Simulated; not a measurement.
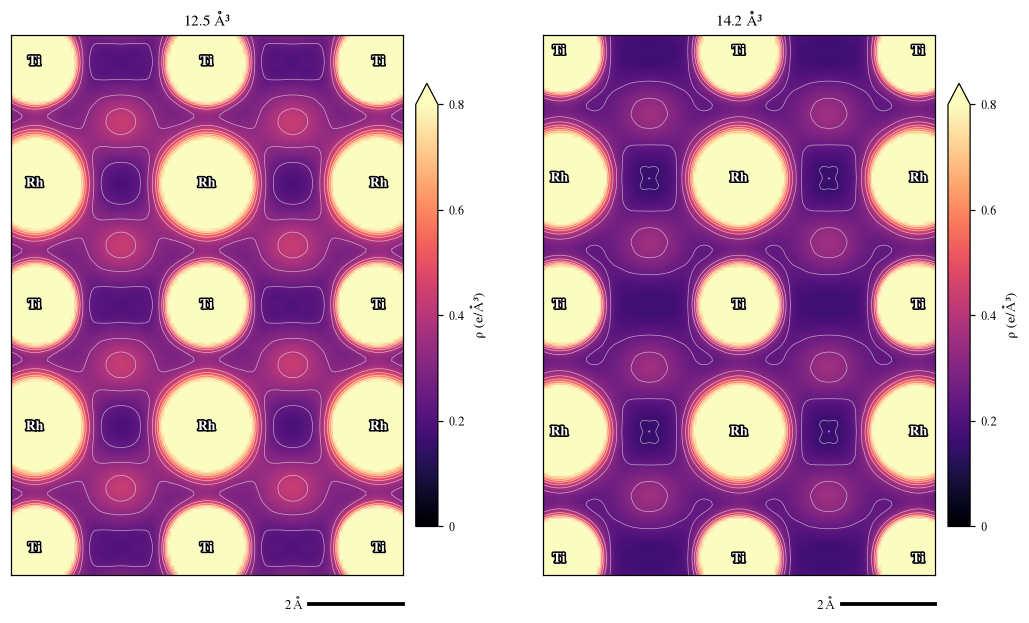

TiRh₃. The valence electron density of cells scaled evenly to different volumes (given per atom above each panel), on the (110) plane of each (indices in the axes of the cell below), at one length scale and on one colour scale.

Computed without spin polarisation.

All numbers below come from DFT PBE, scalar-relativistic, plane waves, PAW.

The largest cell:

```cif
data_structure
_symmetry_space_group_name_H-M 'P 1'
_symmetry_Int_Tables_number 1
_cell_length_a 3.8484
_cell_length_b 3.8484
_cell_length_c 3.8484
_cell_angle_alpha 90.000
_cell_angle_beta 90.000
_cell_angle_gamma 90.000
_cell_volume 57.00
loop_
_atom_site_label
_atom_site_type_symbol
_atom_site_fract_x
_atom_site_fract_y
_atom_site_fract_z
_atom_site_occupancy
Ti1 Ti 0.00000 0.00000 0.00000 1
Rh1 Rh 0.00000 0.50000 0.50000 1
Rh2 Rh 0.50000 0.00000 0.50000 1
Rh3 Rh 0.50000 0.50000 0.00000 1
```

| volume (Å³/atom) | Ti–Rh contact in the plane (Å) | ρ at its midpoint (e/Å³) | pressure (GPa) | 
| --- | --- | --- | --- |
| 12.54 | 2.608 | 0.361 | 40.0 | 
| 12.97 | 2.637 | ? | ? | 
| 14.25 | 2.721 | 0.299 | 0.0 | 

Question: What values belong in the row with question marks?

Answer: Over the known rows ln ρ falls by 1.67 per Å of Ti–Rh distance (the line through the two), which gives 0.344 e/Å³ at 2.637 Å; the calculation gives 0.343 e/Å³. For the pressure, a straight line in volume between the neighbouring rows gives 29.9 GPa; the calculation gives 27.2, lower because pressure rises ever faster on compression.

Wall times with 4 atoms in the input: PBE single point (2 runs), 4.9 to 5.4 s each; PBE cell relaxation, 25 s. They ran on one thread (processor not recorded). Launch command: `dft run input.yaml --threads 1 --pin off --max-ram 2560MiB --backend cpu --events-out ev --progress --plain --runs-dir out`. Each time covers all that its run computed. The program was a development build.
